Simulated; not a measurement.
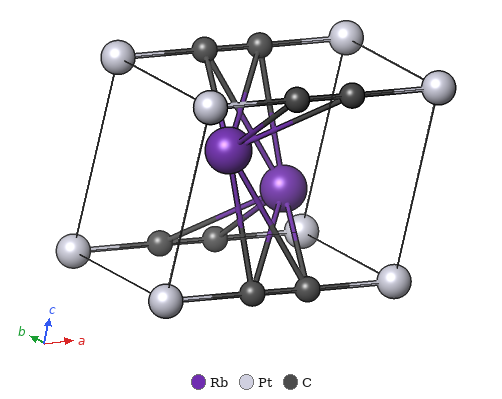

Ball-and-stick representation of a periodic structure, projected slightly off an axis. Thin lines show the unit cell, with boundary atoms drawn in all their periodic places.

Rb$_{2}$PtC$_{2}$, a = 5.22 Å, b = 5.30 Å, c = 5.39 Å, α = 118.36°, β = 90.00°, γ = 90.00°.

Run with an electronic-structure code, DFT, PBE, plane waves, PAW and these settings: an energy cutoff of 420 eV, k-points about 0.23 Å⁻¹ apart, Fermi-Dirac smearing of 0.02 eV, no spin polarisation.

> Does it come out as a metal, or with a gap?

A semiconductor at this level, with a gap of 1.11 eV, indirect, though the smallest direct gap is only 1 meV larger.

> What pressure does the calculation give for this cell?

The computed pressure is 1.2 GPa (compressed: it would expand). The stress isn't hydrostatic: its largest component is 1.8 GPa in size.

The structure was taken from a structure listed in the Materials Project. The cell was then strained or its atoms displaced on purpose. It was the input of a calculation with the program.

At this level of theory the run's own cell isn't at rest (forces up to 0.6 eV/Å), so its distances can differ from those at equilibrium, the more so the softer the solid.

The PBE single point behind this (5 atoms in its input) took 3.6 s on 4 threads of Intel Xeon 6975P-C (Granite Rapids), with a peak memory of 0.67 GiB. Command: `dft run input.yaml --threads 4 --pin off --max-ram 4608MiB --backend cpu --events-out ev --progress --plain --runs-dir out`. The host was shared, so the time is rough. The program was a development build.
